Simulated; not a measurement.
**What a change does: geometry relaxation on MoS2**

System: MoS2 (3 atoms in the cell).
Method of run A: Kohn-Sham DFT of a periodic cell, PBE with D3(BJ), built-in PAW, no spin polarisation.

The structure derives from an entry of the Crystallography Open Database. Text and figures count atoms from 1; the logs count them from 0 in places.

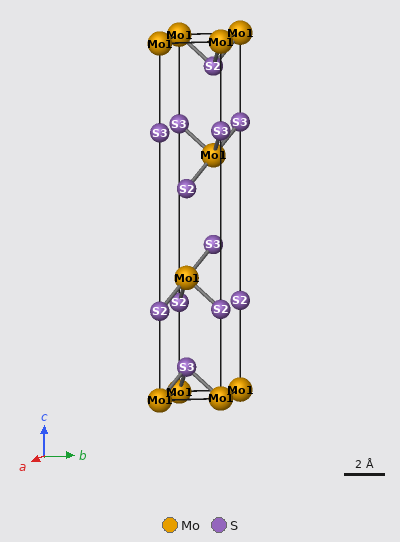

Fig. 1: The starting structure (ball-and-stick view of the cell 3 times as large as that of the calculation, set on its symmetry axes, seen slightly off an axis; atoms are numbered from 1 in the order of the input). An atom can appear more than once, as a periodic image.

Input file, run A:
```yaml
crystal:
  lattice:
    - [1.5855, 0.9153888518, 6.1149966667]
    - [-1.5855, 0.9153888518, 6.1149966667]
    - [0.0, -1.8307777036, 6.1149966667]
  atoms:
    - { symbol: Mo, position: [0.0, 0.0, 0.0] }
    - { symbol: S, position: [0.25, 0.25, 0.25] }
    - { symbol: S, position: [0.75, 0.75, 0.75] }
hamiltonian:
  xc: pbe
  pseudopotentials: { kind: paw }
  dispersion: d3bj
kpoints:
  mp_grid: { grid: [10, 10, 10] }
scf:
  occupations: { method: fermi_dirac, width: 0.05 }
output:
  forces: true
  stress: true
  eigenvalues: true
relax:
  f_tol: 0.01
  max_steps: 40
  cell: { stress_tol: 0.05 }
```

Command:
```bash
dft run input.yaml --threads 2 --pin off --max-ram 5632MiB --backend cpu --events-out ev --progress --plain --runs-dir out
```

Hardware: 2 threads of Arm Neoverse V1, 24 GiB of memory available, shared host.

Output, shortened to warnings, some set-up lines, iterations and results (run A):
```
Basis set: ecut = 420 eV, 1023 PW (Γ), FFT grids on a1−a3, a2−a3, a3, exchange–correlation on 48×48×90 points (8 copies of the dense FFT grid, shifted against one another)
Symmetry: 12 space group operations
k-points: 116 of 1000
Initial density: superposition of atomic densities (neutral atoms: chi_scale 0, normalization atom), corrected by the library's trained network
[...]
SCF iter   1: F=—  HF=-6763.201576 eV  |F-HF|=—  |Δ(HF+E_count)|=         —  Δρ=6.06e-3  dr2=2.59e-2  ethr=1.77e-3  ⟨swp⟩=5.9  Hψ=10803  notcnv=0
SCF iter   2: F=—  HF=-6763.204508 eV  |F-HF|=—  |Δ(HF+E_count)|=   2.93e-3  Δρ=4.71e-3  dr2=4.42e-2  ethr=9.97e-5  ⟨swp⟩=2.8  Hψ=4675  notcnv=0
SCF iter   3: F=—  HF=-6763.197932 eV  |F-HF|=—  |Δ(HF+E_count)|=   6.58e-3  Δρ=1.13e-3  dr2=1.85e-3  ethr=9.97e-5  ⟨swp⟩=2.0  Hψ=3228  notcnv=0
SCF iter   4: F=—  HF=-6763.197628 eV  |F-HF|=—  |Δ(HF+E_count)|=   3.03e-4  Δρ=1.27e-4  dr2=8.39e-6  ethr=7.10e-6  ⟨swp⟩=2.1  Hψ=2468  notcnv=0
SCF iter   5: F=—  HF=-6763.197633 eV  |F-HF|=—  |Δ(HF+E_count)|=   4.79e-6  Δρ=4.36e-5  dr2=1.07e-6  ethr=3.23e-8  ⟨swp⟩=2.1  Hψ=3331  notcnv=0
[... 41 lines ...]
SCF iter   7: F=-6763.270757 eV  HF=-6763.270757 eV  |F-HF|=0.00e0  |Δ(HF+E_count)|=  9.09e-13  Δρ=3.04e-9  dr2=1.49e-14  ethr=1.00e-12  ⟨swp⟩=1.0  Hψ=1972  notcnv=0
SCF iter   8: F=-6763.270757 eV  HF=-6763.270757 eV  |F-HF|=9.09e-13  |Δ(HF+E_count)|=    0.00e0  Δρ=1.08e-9  dr2=1.19e-15  ethr=1.00e-12  ⟨swp⟩=1.0  Hψ=1972  notcnv=0
SCF iter   9: F=-6763.270757 eV  HF=-6763.270757 eV  |F-HF|=0.00e0  |Δ(HF+E_count)|=  9.09e-13  Δρ=2.54e-10  dr2=4.21e-17  ethr=1.00e-12  ⟨swp⟩=2.1  Hψ=5363  notcnv=0
SCF 6 converged in 9 iterations: F = -6763.270757 eV  dr2 = 4.21e-17
relax step   6: F+E_penalty+E_count = -6763.27075670 eV  Δ(F+E_penalty+E_count) = +2.759e-4 eV  max|allowed force component| = 6.973e-4 eV/Å  Δτ_max = 0.0000 Å  P = +0.004 …
basis re-selected at this cell: Δ(F+E_penalty+E_count) = +2.759e-4 eV, ΔP = +0.000 GPa vs the last step (what re-selecting the basis moved, of the pressure what is left beyond the Pulay correction that the steps carried, after the strain that the cell walked since its last selection, with what the …
SCF converged after 9 iterations
Free energy (F): -6763.270757 eV
Harris-Foulkes:  -6763.270757 eV  (|F-HF|=0.00e0)
Internal energy: -6763.263951 eV  (E = F + TS)
E sigma→0 (E₀):  -6763.267354 eV
Entropy (-TS):   -0.006805 eV (-2.268 meV/atom)
Fermi energy:    11.915690 eV
--- Per-component energies (eV) ---
  E_band       = -133.805023
  E_kinetic    = 656.587967
  E_local      = -1780.183759  (includes V_loc(G=0)·N_el)
  E_nonlocal   = 199.602101
  E_hartree    = 674.401766
  E_xc         = -378.565888
  E_vxc        = -405.139160  (∫ρ·V_xc dr)
  E_paw        = -4401.624691  (= ΣΔE_a)
  E_vpaw       = -153.475748  (= ΣTr[D̂ρ^β])
  E_aug_tail   = 0.000043  (compensation charges beyond the density's cutoff)
  E_ewald      = -1732.138593
  E_disp       = -1.342897  (pairwise vdW)
  E_smearing   = -0.006805  (= −TS)
  E_closure    = 0.000000  (closes the sum)
  Σ components = -6763.270757   (vs F -6763.270757, Δ=0.00e0)
--- Forces (eV/Å), atoms counted from 1 ---
  atom   1  Mo     0.00000000     0.00000000     0.00000000
  atom   2  S      0.00000000    -0.00000000    -0.00069727
  atom   3  S     -0.00000000     0.00000000     0.00069727
  max |Σ_I F_I| component: 2.17e-19 eV/Å
--- Stress (GPa, compression-positive) ---
        0.003763       0.000000       0.000000
        0.000000       0.003763       0.000000
        0.000000       0.000000       0.005413
  P = ⅓ Tr σ = 0.0043 GPa (0.043 kbar)
--- Relaxed structure (5 steps of the walk, 5 accepted, 1 SCFs on fresh bases) ---
  F+E_penalty+E_count = -6763.27075670 eV   max|allowed force component| = 6.973e-4 eV/Å   (the final SCF, on the basis selected at the relaxed cell)
  cell:  # Å, volume = 50.9058 Å³
    - [1.5693302908461504, 0.9060532658674584, 5.966890463592075]
    - [-1.5693302908461504, 0.9060532658674584, 5.966890463592075]
    - [-7.305846908292159e-34, -1.8121065317349168, 5.966890463592075]
  atoms:
    - { symbol: Mo, position: [-5.666214408251895e-35, -4.320426837365799e-34, 3.627240595956174e-34] }
[...]
```

For run B the input was changed thus:
```diff
-  dispersion: d3bj
```

What does this change do to the results?

The total energies belong to different models, so their difference says nothing on which is more stable or more accurate. The volume per atom goes from 16.97 to 19.87 Å³. The SCF takes 62 iterations over all geometry steps against 39. On the same kind of shared host run B took about 1.9 times as long.

Output, shortened to warnings, some set-up lines, iterations and results (run B):
```
Basis set: ecut = 420 eV, 1023 PW (Γ), FFT grids on a1−a3, a2−a3, a3, exchange–correlation on 48×48×90 points (8 copies of the dense FFT grid, shifted against one another)
Symmetry: 12 space group operations
k-points: 116 of 1000
Initial density: superposition of atomic densities (neutral atoms: chi_scale 0, normalization atom), corrected by the library's trained network
[...]
SCF iter   1: F=—  HF=-6761.920333 eV  |F-HF|=—  |Δ(HF+E_count)|=         —  Δρ=6.06e-3  dr2=2.59e-2  ethr=1.77e-3  ⟨swp⟩=5.9  Hψ=10803  notcnv=0
SCF iter   2: F=—  HF=-6761.923265 eV  |F-HF|=—  |Δ(HF+E_count)|=   2.93e-3  Δρ=4.71e-3  dr2=4.42e-2  ethr=9.97e-5  ⟨swp⟩=2.8  Hψ=4675  notcnv=0
SCF iter   3: F=—  HF=-6761.916689 eV  |F-HF|=—  |Δ(HF+E_count)|=   6.58e-3  Δρ=1.13e-3  dr2=1.85e-3  ethr=9.97e-5  ⟨swp⟩=2.0  Hψ=3228  notcnv=0
SCF iter   4: F=—  HF=-6761.916385 eV  |F-HF|=—  |Δ(HF+E_count)|=   3.03e-4  Δρ=1.27e-4  dr2=8.39e-6  ethr=7.10e-6  ⟨swp⟩=2.1  Hψ=2468  notcnv=0
SCF iter   5: F=—  HF=-6761.916390 eV  |F-HF|=—  |Δ(HF+E_count)|=   4.79e-6  Δρ=4.36e-5  dr2=1.07e-6  ethr=3.23e-8  ⟨swp⟩=2.1  Hψ=3331  notcnv=0
[... 74 lines ...]
SCF iter   3: F=—  HF=-6762.005173 eV  |F-HF|=—  |Δ(HF+E_count)|=  1.44e-10  Δρ=9.09e-7  dr2=8.38e-10  ethr=9.42e-12  ⟨swp⟩=2.0  Hψ=3505  notcnv=0
SCF iter   4: F=—  HF=-6762.005173 eV  |F-HF|=—  |Δ(HF+E_count)|=  1.44e-10  Δρ=2.15e-7  dr2=7.22e-11  ethr=3.22e-12  ⟨swp⟩=2.0  Hψ=2796  notcnv=0
SCF iter   5: F=-6762.005173 eV  HF=-6762.005173 eV  |F-HF|=2.73e-12  |Δ(HF+E_count)|=  7.28e-12  Δρ=6.44e-8  dr2=2.75e-12  ethr=1.00e-12  ⟨swp⟩=7.4  Hψ=10141  notcnv=0
SCF 11 converged in 5 iterations: F = -6762.005173 eV  dr2 = 2.75e-12
relax step  11: F+E_penalty+E_count = -6762.00517348 eV  Δ(F+E_penalty+E_count) = -6.248e-5 eV  max|allowed force component| = 1.288e-3 eV/Å  Δτ_max = 0.0000 Å  P = +0.009 …
basis re-selected at this cell: Δ(F+E_penalty+E_count) = -6.248e-5 eV, ΔP = -0.001 GPa vs the last step (what re-selecting the basis moved, of the pressure what is left beyond the Pulay correction that the steps carried, after the strain that the cell walked since its last selection, with what the …
SCF converged after 5 iterations
Free energy (F): -6762.005173 eV
Harris-Foulkes:  -6762.005173 eV  (|F-HF|=2.73e-12)
Internal energy: -6761.998503 eV  (E = F + TS)
E sigma→0 (E₀):  -6762.001838 eV
Entropy (-TS):   -0.006671 eV (-2.224 meV/atom)
Fermi energy:    9.468906 eV
--- Per-component energies (eV) ---
  E_band       = -197.323870
  E_kinetic    = 654.015340
  E_local      = -2359.247007  (includes V_loc(G=0)·N_el)
  E_nonlocal   = 199.350100
  E_hartree    = 932.719889
  E_xc         = -377.463821
  E_vxc        = -403.590310  (∫ρ·V_xc dr)
  E_paw        = -4401.486018  (= ΣΔE_a)
  E_vpaw       = -153.291880  (= ΣTr[D̂ρ^β])
  E_aug_tail   = 0.000049  (compensation charges beyond the density's cutoff)
  E_ewald      = -1409.887035
  E_smearing   = -0.006671  (= −TS)
  E_closure    = 0.000000  (closes the sum)
  Σ components = -6762.005173   (vs F -6762.005173, Δ=0.00e0)
--- Forces (eV/Å), atoms counted from 1 ---
  atom   1  Mo    -0.00000000     0.00000000    -0.00000000
  atom   2  S      0.00000000     0.00000000    -0.00128777
  atom   3  S     -0.00000000    -0.00000000     0.00128777
  max |Σ_I F_I| component: 2.17e-19 eV/Å
--- Stress (GPa, compression-positive) ---
        0.005649       0.000000       0.000000
        0.000000       0.005649       0.000000
        0.000000       0.000000       0.016162
  P = ⅓ Tr σ = 0.0092 GPa (0.092 kbar)
--- Relaxed structure (9 steps of the walk, 9 accepted, 2 SCFs on fresh bases) ---
  F+E_penalty+E_count = -6762.00517348 eV   max|allowed force component| = 1.288e-3 eV/Å   (the final SCF, on the basis selected at the relaxed cell)
  cell:  # Å, volume = 59.6244 Å³
    - [1.5947461436168342, 0.9207271153062965, 6.767841690230857]
    - [-1.5947461436168342, 0.9207271153062965, 6.767841690230857]
    - [-6.229192298965647e-32, -1.841454230612593, 6.767841690230857]
  atoms:
    - { symbol: Mo, position: [-1.9109233770913388e-19, -1.9109233770913434e-19, -1.9109233770913427e-19] }
[...]
```

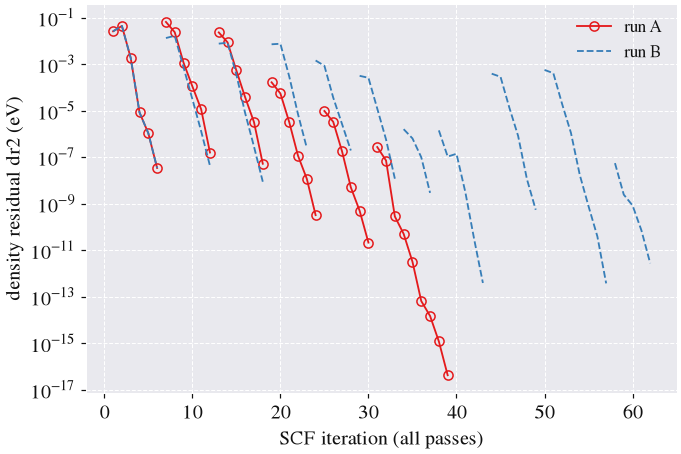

Fig. 2: Convergence of the two runs: density residual dr2 against the SCF iteration. A break in a curve parts two SCF passes. Run A takes 39 iterations in all, and run B takes 62.

The two runs side by side:

| quantity | run A | run B |
| --- | --- | --- |
| outcome | converged | converged |
| free energy per atom (eV) | −2254.4236 | −2254.0017 |
| energy per atom, smearing taken to zero (eV) | −2254.4225 | −2254.0006 |
| gap on the mesh (eV) | 0.00 | 0.00 |
| pressure (GPa) | 0.00 | 0.01 |
| volume per atom (Å³) | 16.97 | 19.87 |
| largest force (eV/Å) | 0.001 | 0.001 |
| SCF iterations | 39 | 62 |
| irreducible k-points | 116 | 116 |
| wall time (shared host) | 20 s | 37 s |
